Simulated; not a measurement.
**Run report: Si (charge +1), geometry relaxation (part 3 of 3)**

Continued. System: Si (defect cell, 33 atoms in the cell, total charge +1). Method: DFT PBEsol, scalar-relativistic, plane waves, PAW, spin-polarised; cutoff 420 eV, 3×3×3 k-mesh, Gaussian smearing of 0.02 eV, collinear spins. The structure derives from a Materials Project entry. It belongs to a series of runs on one base structure; here: Si interstitial, charge +1, atoms relaxed at the host's cell.

**Trajectory as extended XYZ (Å, eV, eV/Å), 3 frames, from step=1 to step=3**
```
33
Lattice="-5.4338 5.4338 5.4338 5.4338 -5.4338 5.4338 5.4338 5.4338 -5.4338" Properties=species:S:1:pos:R:3:forces:R:3 step=1 energy=-20513.08819
Si    1.3614   -1.3685    4.0724    0.0313  -0.0140  -0.0313
Si    6.8024    1.3614    1.3614    0.0140   0.0313   0.0313
Si    1.3614    4.0724   -1.3685    0.0313  -0.0313  -0.0140
Si   -1.3685    1.3614    4.0724   -0.0140   0.0313  -0.0313
Si    1.2865    1.2865    1.2865    0.0424   0.0424   0.0424
Si    4.1474    4.1474    1.2865   -0.0424  -0.0424   0.0424
Si    4.1474    1.2865    4.1474   -0.0424   0.0424  -0.0424
Si   -4.0653    4.0724    4.0724    0.0140  -0.0313  -0.0313
Si   -1.3685    4.0724    1.3614   -0.0140  -0.0313   0.0313
Si    1.3614    6.8024    1.3614    0.0313   0.0140   0.0313
Si    1.2865    4.1474    4.1474    0.0424  -0.0424  -0.0424
Si    4.0724   -4.0653    4.0724   -0.0313   0.0140  -0.0313
Si    1.3614    1.3614    6.8024    0.0313   0.0313   0.0140
Si    4.0724    4.0724   -4.0653   -0.0313  -0.0313   0.0140
Si    4.0724    1.3614   -1.3685   -0.0313   0.0313  -0.0140
Si    4.0724   -1.3685    1.3614   -0.0313  -0.0140   0.0313
Si    5.4338    2.7169   -2.7169    0.0000   0.0000   0.0000
Si    5.3700    0.0638    0.0638   -0.0016   0.0016   0.0016
Si    5.4338   -2.7169    2.7169    0.0000   0.0000   0.0000
Si    2.7169    5.4338   -2.7169    0.0000   0.0000   0.0000
Si   -0.0638   -0.0638   -0.0638   -0.0016  -0.0016  -0.0016
Si    2.7169    2.7169   -0.0123    0.0000   0.0000  -0.1157
Si    2.7169   -0.0123    2.7169    0.0000  -0.1157   0.0000
Si    5.4461    2.7169    2.7169    0.1157   0.0000   0.0000
Si    2.7169   -2.7169    5.4338    0.0000   0.0000   0.0000
Si    0.0638    5.3700    0.0638    0.0016  -0.0016   0.0016
Si   -0.0123    2.7169    2.7169   -0.1157   0.0000   0.0000
Si    2.7169    5.4461    2.7169    0.0000   0.1157   0.0000
Si    0.0638    0.0638    5.3700    0.0016   0.0016  -0.0016
Si    2.7169    2.7169    5.4461    0.0000   0.0000   0.1157
Si   -2.7169    5.4338    2.7169    0.0000   0.0000   0.0000
Si   -2.7169    2.7169    5.4338    0.0000   0.0000   0.0000
Si    2.7169    2.7169    2.7169    0.0000   0.0000   0.0000
33
Lattice="-5.4338 5.4338 5.4338 5.4338 -5.4338 5.4338 5.4338 5.4338 -5.4338" Properties=species:S:1:pos:R:3:forces:R:3 step=2 energy=-20513.09401
Si    1.3608   -1.3713    4.0730    0.0103  -0.0013  -0.0103
Si    6.8051    1.3608    1.3608    0.0013   0.0103   0.0103
Si    1.3608    4.0730   -1.3713    0.0103  -0.0103  -0.0013
Si   -1.3713    1.3608    4.0730   -0.0013   0.0103  -0.0103
Si    1.2900    1.2900    1.2900    0.0240   0.0240   0.0240
Si    4.1438    4.1438    1.2900   -0.0240  -0.0240   0.0240
Si    4.1438    1.2900    4.1438   -0.0240   0.0240  -0.0240
Si   -4.0626    4.0730    4.0730    0.0013  -0.0103  -0.0103
Si   -1.3713    4.0730    1.3608   -0.0013  -0.0103   0.0103
Si    1.3608    6.8051    1.3608    0.0103   0.0013   0.0103
Si    1.2900    4.1438    4.1438    0.0240  -0.0240  -0.0240
Si    4.0730   -4.0626    4.0730   -0.0103   0.0013  -0.0103
Si    1.3608    1.3608    6.8051    0.0103   0.0103   0.0013
Si    4.0730    4.0730   -4.0626   -0.0103  -0.0103   0.0013
Si    4.0730    1.3608   -1.3713   -0.0103   0.0103  -0.0013
Si    4.0730   -1.3713    1.3608   -0.0103  -0.0013   0.0103
Si    5.4338    2.7169   -2.7169    0.0000   0.0000   0.0000
Si    5.3722    0.0617    0.0617   -0.0034   0.0034   0.0034
Si    5.4338   -2.7169    2.7169    0.0000   0.0000   0.0000
Si    2.7169    5.4338   -2.7169    0.0000   0.0000   0.0000
Si   -0.0617   -0.0617   -0.0617   -0.0034  -0.0034  -0.0034
Si    2.7169    2.7169   -0.0217    0.0000   0.0000  -0.0428
Si    2.7169   -0.0217    2.7169    0.0000  -0.0428   0.0000
Si    5.4556    2.7169    2.7169    0.0428   0.0000   0.0000
Si    2.7169   -2.7169    5.4338    0.0000   0.0000   0.0000
Si    0.0617    5.3722    0.0617    0.0034  -0.0034   0.0034
Si   -0.0217    2.7169    2.7169   -0.0428   0.0000   0.0000
Si    2.7169    5.4556    2.7169    0.0000   0.0428   0.0000
Si    0.0617    0.0617    5.3722    0.0034   0.0034  -0.0034
Si    2.7169    2.7169    5.4556    0.0000   0.0000   0.0428
Si   -2.7169    5.4338    2.7169    0.0000   0.0000   0.0000
Si   -2.7169    2.7169    5.4338    0.0000   0.0000   0.0000
Si    2.7169    2.7169    2.7169    0.0000   0.0000   0.0000
33
Lattice="-5.4338 5.4338 5.4338 5.4338 -5.4338 5.4338 5.4338 5.4338 -5.4338" Properties=species:S:1:pos:R:3:forces:R:3 step=3 energy=-20513.09511
Si    1.3601   -1.3724    4.0737    0.0000  -0.0016   0.0000
Si    6.8063    1.3601    1.3601    0.0016   0.0000   0.0000
Si    1.3601    4.0737   -1.3724    0.0000   0.0000  -0.0016
Si   -1.3724    1.3601    4.0737   -0.0016   0.0000   0.0000
Si    1.2935    1.2935    1.2935   -0.0013  -0.0013  -0.0013
Si    4.1404    4.1404    1.2935    0.0013   0.0013  -0.0013
Si    4.1404    1.2935    4.1404    0.0013  -0.0013   0.0013
Si   -4.0614    4.0737    4.0737    0.0016   0.0000   0.0000
Si   -1.3724    4.0737    1.3601   -0.0016   0.0000   0.0000
Si    1.3601    6.8063    1.3601    0.0000   0.0016   0.0000
Si    1.2935    4.1404    4.1404   -0.0013   0.0013   0.0013
Si    4.0737   -4.0614    4.0737    0.0000   0.0016   0.0000
Si    1.3601    1.3601    6.8063    0.0000   0.0000   0.0016
Si    4.0737    4.0737   -4.0614    0.0000   0.0000   0.0016
Si    4.0737    1.3601   -1.3724    0.0000   0.0000  -0.0016
Si    4.0737   -1.3724    1.3601    0.0000  -0.0016   0.0000
Si    5.4338    2.7169   -2.7169    0.0000   0.0000   0.0000
Si    5.3741    0.0597    0.0597   -0.0005   0.0005   0.0005
Si    5.4338   -2.7169    2.7169    0.0000   0.0000   0.0000
Si    2.7169    5.4338   -2.7169    0.0000   0.0000   0.0000
Si   -0.0597   -0.0597   -0.0597   -0.0005  -0.0005  -0.0005
Si    2.7169    2.7169   -0.0278    0.0000   0.0000   0.0019
Si    2.7169   -0.0278    2.7169    0.0000   0.0019   0.0000
Si    5.4616    2.7169    2.7169   -0.0019   0.0000   0.0000
Si    2.7169   -2.7169    5.4338    0.0000   0.0000   0.0000
Si    0.0597    5.3741    0.0597    0.0005  -0.0005   0.0005
Si   -0.0278    2.7169    2.7169    0.0019   0.0000   0.0000
Si    2.7169    5.4616    2.7169    0.0000  -0.0019   0.0000
Si    0.0597    0.0597    5.3741    0.0005   0.0005  -0.0005
Si    2.7169    2.7169    5.4616    0.0000   0.0000  -0.0019
Si   -2.7169    5.4338    2.7169    0.0000   0.0000   0.0000
Si   -2.7169    2.7169    5.4338    0.0000   0.0000   0.0000
Si    2.7169    2.7169    2.7169    0.0000   0.0000   0.0000
```

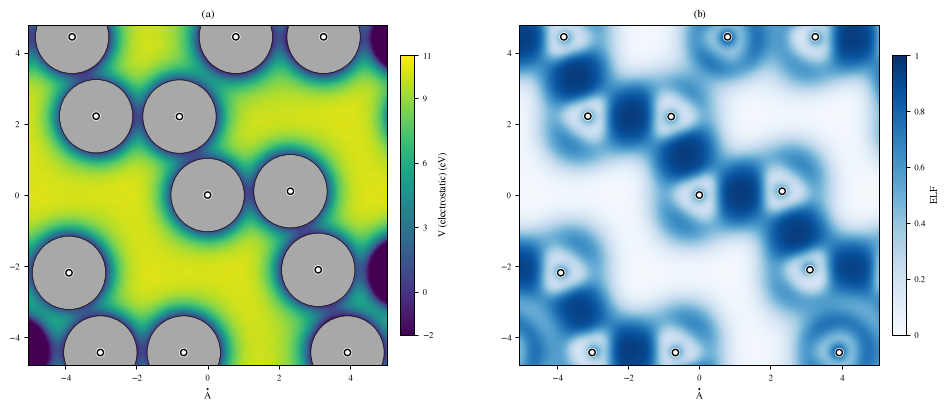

Fig. 1: (a) electrostatic potential (local pseudopotential plus Hartree) felt by an electron; (b) electron localisation function on the (001) plane of the calculation cell. Circles mark the nuclei in the plane (Si). Grey discs, where drawn, cover atomic cores. Atoms in the plane: Si. Si–Si (2.34 Å): the ELF peaks at about 0.95 between the atoms, as expected for localised, shared-pair bonding. Si–Si (2.47 Å): the ELF peaks at about 0.75 between the atoms (localised, shared-pair bonding). Outside the cores the potential energy rises away from the atoms and is highest about 2.2 Å from the nearest atoms; outside the discs it spans about 11 eV, and its zero is arbitrary. In a PAW calculation such maps are meaningful between the atoms, not at the nuclei.

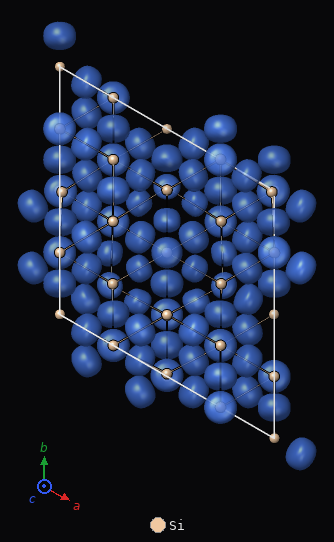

Fig. 2: Isosurface of the ELF at 0.85 (blue), seen along the c axis. Core shells and regions of very low density are left out. Sticks mark near contacts. The outline is the calculation cell. The ELF exceeds this value in 64 regions between bonded Si–Si atoms (shared pairs), counted in one cell of 33 atoms. Profiles from the grid: Si–Si (2.33 Å): the ELF peaks at about 0.95 between the atoms, as expected for localised, shared-pair bonding. Si–Si (2.41 Å): the ELF peaks at about 0.95 between the atoms, which marks a covalent bond.

This output came from the following input.

**Input**
```yaml
crystal:
  lattice:
    - [-5.433834161, 5.433834161, 5.433834161]
    - [5.433834161, -5.433834161, 5.433834161]
    - [5.433834161, 5.433834161, -5.433834161]
  atoms:
    - { symbol: Si, position: [0.2488012717, 0.5, -0.0006533457] }
    - { symbol: Si, position: [0.2505453826, 0.7511987283, 0.7511987283] }
    - { symbol: Si, position: [0.2488012717, -0.0006533457, 0.5] }
    - { symbol: Si, position: [0.5, 0.2488012717, -0.0006533457] }
    - { symbol: Si, position: [0.236751157, 0.236751157, 0.236751157], spin: 0.091 }
    - { symbol: Si, position: [0.5, 0.5, 0.763248843], spin: 0.091 }
    - { symbol: Si, position: [0.5, 0.763248843, 0.5], spin: 0.091 }
    - { symbol: Si, position: [0.7494546174, 0.0006533457, 0.0006533457] }
    - { symbol: Si, position: [0.5, -0.0006533457, 0.2488012717] }
    - { symbol: Si, position: [0.7511987283, 0.2505453826, 0.7511987283] }
    - { symbol: Si, position: [0.763248843, 0.5, 0.5], spin: 0.091 }
    - { symbol: Si, position: [0.0006533457, 0.7494546174, 0.0006533457] }
    - { symbol: Si, position: [0.7511987283, 0.7511987283, 0.2505453826] }
    - { symbol: Si, position: [0.0006533457, 0.0006533457, 0.7494546174] }
    - { symbol: Si, position: [-0.0006533457, 0.2488012717, 0.5] }
    - { symbol: Si, position: [-0.0006533457, 0.5, 0.2488012717] }
    - { symbol: Si, position: [0.0, 0.25, 0.75] }
    - { symbol: Si, position: [0.0117449623, 0.5, 0.5] }
    - { symbol: Si, position: [0.0, 0.75, 0.25] }
    - { symbol: Si, position: [0.25, 0.0, 0.75] }
    - { symbol: Si, position: [-0.0117449623, -0.0117449623, -0.0117449623] }
    - { symbol: Si, position: [0.2488689838, 0.2488689838, 0.5], spin: 0.091 }
    - { symbol: Si, position: [0.2488689838, 0.5, 0.2488689838], spin: 0.091 }
    - { symbol: Si, position: [0.5, 0.7511310162, 0.7511310162], spin: 0.091 }
    - { symbol: Si, position: [0.25, 0.75, 0.0] }
    - { symbol: Si, position: [0.5, 0.0117449623, 0.5] }
    - { symbol: Si, position: [0.5, 0.2488689838, 0.2488689838], spin: 0.091 }
    - { symbol: Si, position: [0.7511310162, 0.5, 0.7511310162], spin: 0.091 }
    - { symbol: Si, position: [0.5, 0.5, 0.0117449623] }
    - { symbol: Si, position: [0.7511310162, 0.7511310162, 0.5], spin: 0.091 }
    - { symbol: Si, position: [0.75, 0.0, 0.25] }
    - { symbol: Si, position: [0.75, 0.25, 0.0] }
    - { symbol: Si, position: [0.5, 0.5, 0.5], spin: 0.091 }
  host:
    lattice:
      - [0.0, 2.7169170805, 2.7169170805]
      - [2.7169170805, 0.0, 2.7169170805]
      - [2.7169170805, 2.7169170805, 0.0]
    atoms:
      - { symbol: Si, position: [0.25, 0.25, 0.25] }
      - { symbol: Si, position: [0.0, 0.0, 0.0] }
total_charge: 1
basis:
  ecutwfc: 420
  xc_grid: 2
kpoints:
  mp_grid: { grid: [3, 3, 3], shift: [0.0, 0.0, 0.0] }
hamiltonian:
  xc: pbesol
scf:
  occupations: { method: gaussian, width: 0.02 }
output:
  forces: true
  stress: false
  eigenvalues: true
  populations: true
  charged_corrections:
    defect_position: [0.5, 0.5, 0.5]
    epsilon: [[13.2922, 0.0, 0.0], [0.0, 13.2922, 0.0], [0.0, 0.0, 13.2922]]
  write_density: true
  write_potential: true
  elf: true
  volumetric_format: npy
magnetization:
  spin_polarized: true
relax:
  adjacent_minimum: "off"
  f_tol: 0.025
  max_steps: 45
```

Launch command:
```bash
dft run input.yaml --threads 4 --pin off --max-ram 6144MiB --backend cpu --events-out ev --progress --plain --runs-dir out
```

**Key numbers**

- outcome: converged
- electrons treated: 131
- free energy: −20513.0951 eV
- Fermi energy: 7.110 eV
- gap on the k-point mesh: none (metallic)
- net moment of the cell: 0.00 μB
- integrated absolute moment: 0.00 μB
- final volume: 641.77 Å³
- largest force (length of the vector) at the end: 0.002 eV/Å
- hardware: 4 threads of Arm Neoverse V2, 24 GiB of memory available, shared host
- wall time: 79 s (CPU time 4.8 min)
- peak memory: 1.6 GiB

**Remarks**

The program warns: starting moments were lost or changed.
